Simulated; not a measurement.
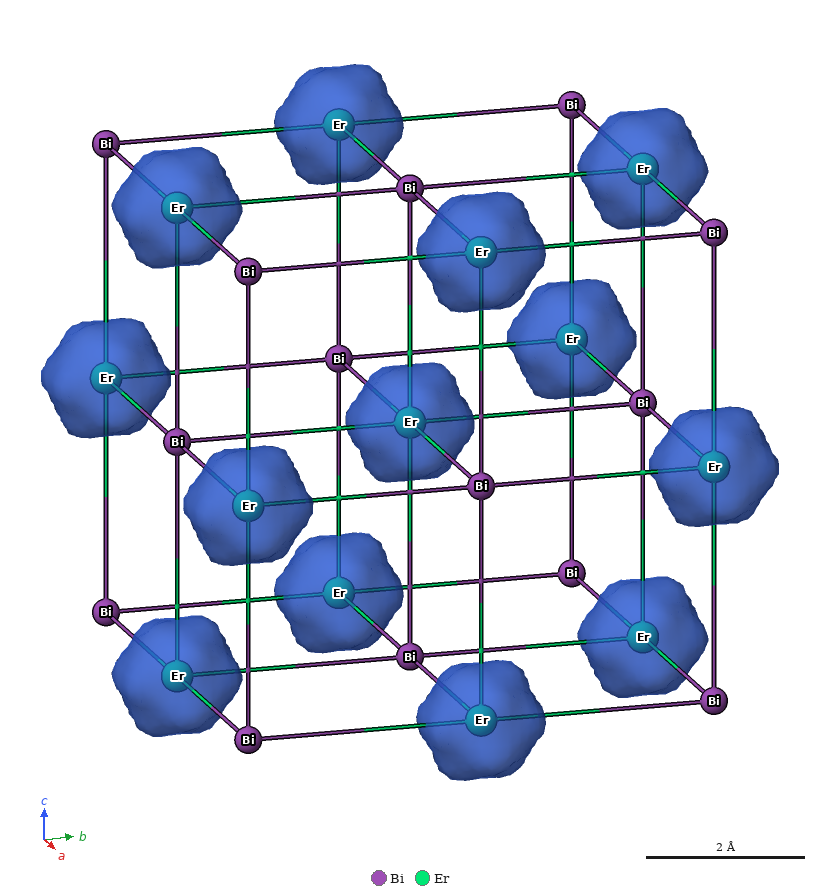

ErBi. Isosurface of the spin density at +0.2 e/Å³ (blue), seen slightly off an axis. Sticks mark near contacts.

Space group Fm-3m; the SCF solution may not be the lowest one; no Hubbard U on the f states and no spin–orbit coupling; the program warned that a lower state may break the symmetry and an open shell was started evenly filled; spin-polarised.

Level of theory: Kohn-Sham DFT of a periodic cell, LDA, built-in PAW.

Core electrons are frozen (PAW), and the valence fields are smoothed inside the atomic spheres.

**Where is the spin, and how is it ordered?**

The spin density sits on Er: +2.5 μB (×4) in one cell of 8 atoms: parallel moments, as they must be, since the calculation's own cell holds one magnetic site. The cell of the calculation (2 atoms) carries 2.5 μB of net spin moment.

The LDA band structure behind this (2 atoms in its input) took 14 s of wall time on 2 threads of Intel Xeon Platinum 8259CL (Skylake/Cascade Lake), with a peak memory of 0.5 GiB. The host was shared, and the program was a development build.
